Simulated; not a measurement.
**A series of single points on Ta$_{2}$C**

System: Ta$_{2}$C (3 atoms in the cell).
Method: DFT PBEsol, scalar-relativistic, plane waves, PAW, no spin polarisation.

The 7 runs differ only in the geometry, by a strain of the cell at fixed fractional positions. Against run 4, the strain is εxx = η. The structure derives from an entry of the Crystallography Open Database.

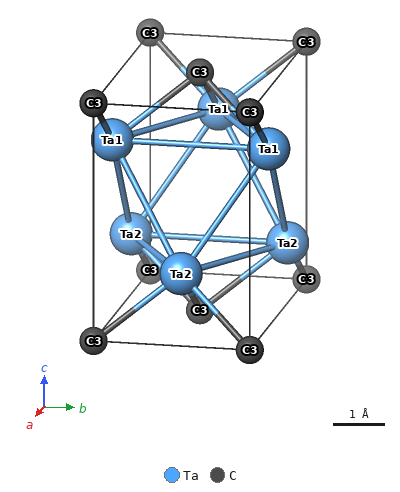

Figure 1. The structure of run 4 (ball-and-stick view of the cell 2 times as large as that of the calculation, set on its symmetry axes, seen slightly off an axis; atoms are numbered from 1 in the order of the input). An atom can appear more than once, as a periodic image.

### Input of run 4
```yaml
crystal:
  lattice:
    - [3.1881597234, 0.0, 0.0]
    - [-1.5940798617, 2.6806090406, 0.0]
    - [0.0, 0.0, 4.9210802832]
  atoms:
    - { symbol: Ta, position: [0.3333333333, 0.6666666667, 0.2528761935] }
    - { symbol: Ta, position: [0.6666666667, 0.3333333333, 0.7471238065] }
    - { symbol: C, position: [0.0, 0.0, 0.0] }
basis:
  ecutwfc: 420
kpoints:
  mp_grid: { grid: [18, 18, 10] }
hamiltonian:
  xc: pbesol
scf:
  occupations: { method: gaussian, width: 0.15 }
output:
  forces: true
  stress: true
  eigenvalues: true
```

Command:
```bash
dft run input.yaml --threads 1 --pin off --max-ram 2560MiB --backend cpu --events-out ev --progress --plain --runs-dir out
```

Run 5 differs from it as follows:
```diff
-    - [3.1881597234, 0.0, 0.0]
-    - [-1.5940798617, 2.6806090406, 0.0]
+    - [3.2345892339, 0.0, 0.0]
+    - [-1.617294617, 2.6806090406, 0.0]
```

### Results, with one run withheld

```tsv
run	strain parameter η (%)	free energy per atom, from the lowest run given (meV)	pressure (GPa)
1	−7.2816	43.44	14.91
2	−5.8252	15.72	9.48
3	−4.3689	0.00	4.52
4	0.0000	13.24	−7.84
5	1.4563	?	?
6	2.1845	48.13	−12.80
7	2.9126	63.31	−14.29
```

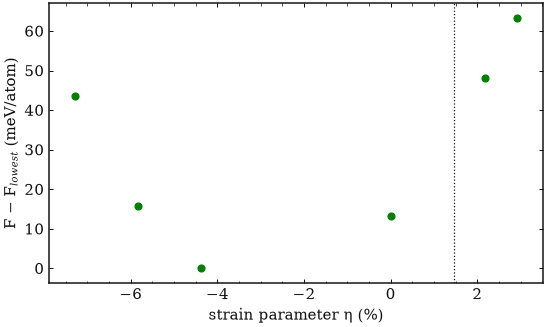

Figure 2. Free energy per atom of the runs given; the dotted line marks run 5.

What should run 5 give?

A cubic polynomial in the coordinate, fitted to the 6 runs given, misses them by at most 0.09 meV per atom. With x = η + 2.0631, it reads F = −3.505 + 3.8182 x + 2.1856 x² − 0.051487 x³ (meV per atom). At run 5 it gives 34.76 meV per atom, and the run itself gives 34.67. The fit has its minimum at η = −2.9112 %.

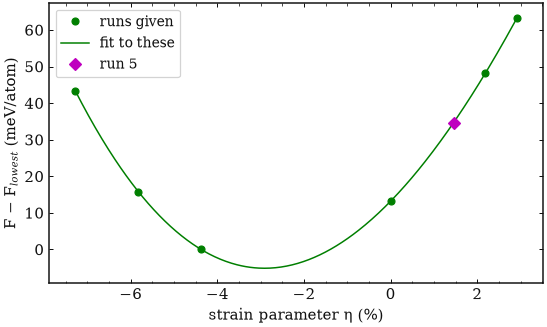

Figure 3. The fit and the withheld run.

### Output, shortened to warnings, some set-up lines, iterations and results (run 5)
```
Basis set: ecut = 420 eV, 849 PW (Γ), exchange–correlation on 48×48×72 points (8 copies of the dense FFT grid, shifted against one another)
Symmetry: 4 space group operations
k-points: 866 of 3240
Initial density: superposition of atomic densities (neutral atoms: chi_scale 0, normalization atom), corrected by the library's trained network
[...]
SCF iter   1: F=—  HF=-19861.561880 eV  |F-HF|=—  |Δ(HF+E_count)|=         —  Δρ=5.38e-3  dr2=1.00e-2  ethr=1.77e-3  ⟨swp⟩=5.0  Hψ=73528  notcnv=0
SCF iter   2: F=—  HF=-19861.560184 eV  |F-HF|=—  |Δ(HF+E_count)|=   1.70e-3  Δρ=3.26e-3  dr2=3.87e-3  ethr=3.34e-5  ⟨swp⟩=1.2  Hψ=23674  notcnv=0
SCF iter   3: F=—  HF=-19861.559284 eV  |F-HF|=—  |Δ(HF+E_count)|=   9.00e-4  Δρ=3.56e-4  dr2=6.32e-5  ethr=1.29e-5  ⟨swp⟩=2.0  Hψ=19195  notcnv=0
SCF iter   4: F=—  HF=-19861.559264 eV  |F-HF|=—  |Δ(HF+E_count)|=   2.08e-5  Δρ=9.78e-5  dr2=3.36e-6  ethr=2.11e-7  ⟨swp⟩=2.3  Hψ=23294  notcnv=0
SCF iter   5: F=—  HF=-19861.559263 eV  |F-HF|=—  |Δ(HF+E_count)|=   7.03e-7  Δρ=1.70e-5  dr2=1.14e-7  ethr=1.12e-8  ⟨swp⟩=2.1  Hψ=21964  notcnv=0
SCF iter   6: F=-19861.559263 eV  HF=-19861.559263 eV  |F-HF|=7.15e-9  |Δ(HF+E_count)|=   2.23e-8  Δρ=4.88e-6  dr2=1.09e-8  ethr=3.33e-10  ⟨swp⟩=5.3  Hψ=68643  notcnv=0
SCF 1 converged in 6 iterations: F = -19861.559263 eV  dr2 = 1.09e-8
SCF converged after 6 iterations
Free energy (F): -19861.559263 eV
Harris-Foulkes:  -19861.559263 eV  (|F-HF|=7.15e-9)
Internal energy: -19861.551398 eV  (E = F + TS)
E sigma→0 (E₀):  -19861.555331 eV
Entropy (-TS):   -0.007865 eV (-2.622 meV/atom)
Fermi energy:    17.674011 eV
--- Per-component energies (eV) ---
  E_band       = -214.463822
  E_kinetic    = 817.526130
  E_local      = -1227.741621  (includes V_loc(G=0)·N_el)
  E_nonlocal   = 59.456615
  E_hartree    = 419.869834
  E_xc         = -481.684191
  E_vxc        = -466.929809  (∫ρ·V_xc dr)
  E_paw        = -16639.690344  (= ΣΔE_a)
  E_vpaw       = -236.514548  (= ΣTr[D̂ρ^β])
  E_aug_tail   = 0.000280  (compensation charges beyond the density's cutoff)
  E_ewald      = -2809.736494
  E_core_change = 0.448393  (= ΣΔE_core)
  E_smearing   = -0.007865  (= −TS)
  E_closure    = 0.000000  (closes the sum)
  Σ components = -19861.559263   (vs F -19861.559263, Δ=0.00e0)
--- Forces (eV/Å), atoms counted from 1 ---
  atom   1  Ta    -0.00000000     0.00397446    -0.29194591
  atom   2  Ta     0.00000000    -0.00397446     0.29194591
  atom   3  C     -0.00000000     0.00000000     0.00000000
  max |Σ_I F_I| component: 3.94e-31 eV/Å
--- Stress (GPa, compression-positive) ---
      -19.733963      -0.000000      -0.000000
       -0.000000      -7.327667       1.647394
       -0.000000       1.647394      -6.610432
  P = ⅓ Tr σ = -11.2240 GPa (-112.240 kbar)
```

Notes: Spin–orbit coupling is left out, which matters for Ta.

Timing: 7 timed runs behind this (PBEsol single point; inputs of 3 atoms) took 17 to 19 s of wall time each (median 19 s), on one thread of Intel Xeon Platinum 8488C (Sapphire Rapids). The hosts were shared with other jobs. The program was a development build.
